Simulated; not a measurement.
Cell and atoms:

```xyz
2
Lattice="2.7699 0.0000 0.0000 0.0000 2.7699 0.0000 0.0000 0.0000 3.8031" Properties=species:S:1:pos:R:3 pbc="T T T"
Rh    0.0000    0.0000    0.0000
Rh    1.3849    1.3849    1.9016
```

Q: Summarise the structure in words.

A: The element is rhodium. Space group I4/mmm (No. 139), lattice body-centred tetragonal. The cell holds two atoms. The Rh atoms are each bonded to twelve Rh in a cuboctahedral arrangement at 2.73 to 2.77 Å. The bonds build a three-dimensional framework.

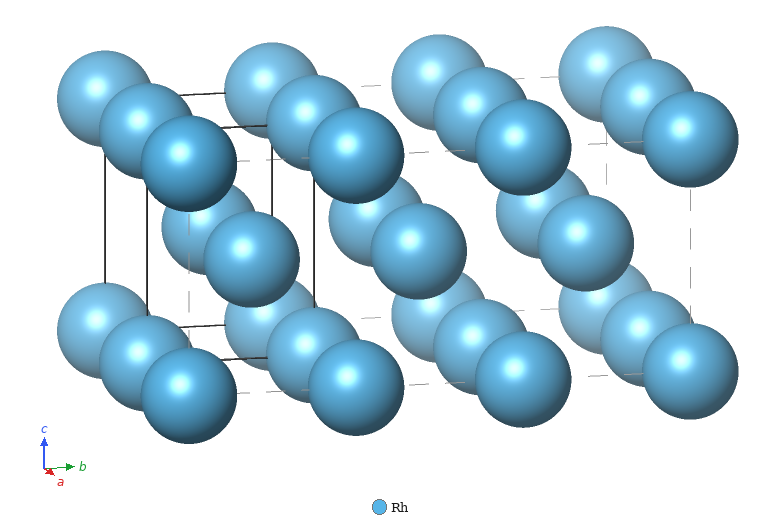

Structure drawing (spheres-only), viewed slightly off an axis. Solid lines give the conventional unit cell, repeated here 2×3×1 times. Colours: rhodium blue.

It goes back to a structure as deposited in the Crystallography Open Database. The cell was then strained or its atoms displaced on purpose. A calculation with the program used it as input.

At this level of theory the cell isn't at rest (stretched, at -14 GPa), so its distances can differ from those at equilibrium, the more so the softer the solid.

The r2SCAN single point behind this needed 2.6 s (wall time) on one thread of AMD EPYC (Zen 3), with a peak memory of 0.33 GiB. Launch command: `dft run input.yaml --threads 1 --pin off --max-ram 2560MiB --backend cpu --events-out ev --progress --plain --runs-dir out`. The host was shared, and the program was a development build.
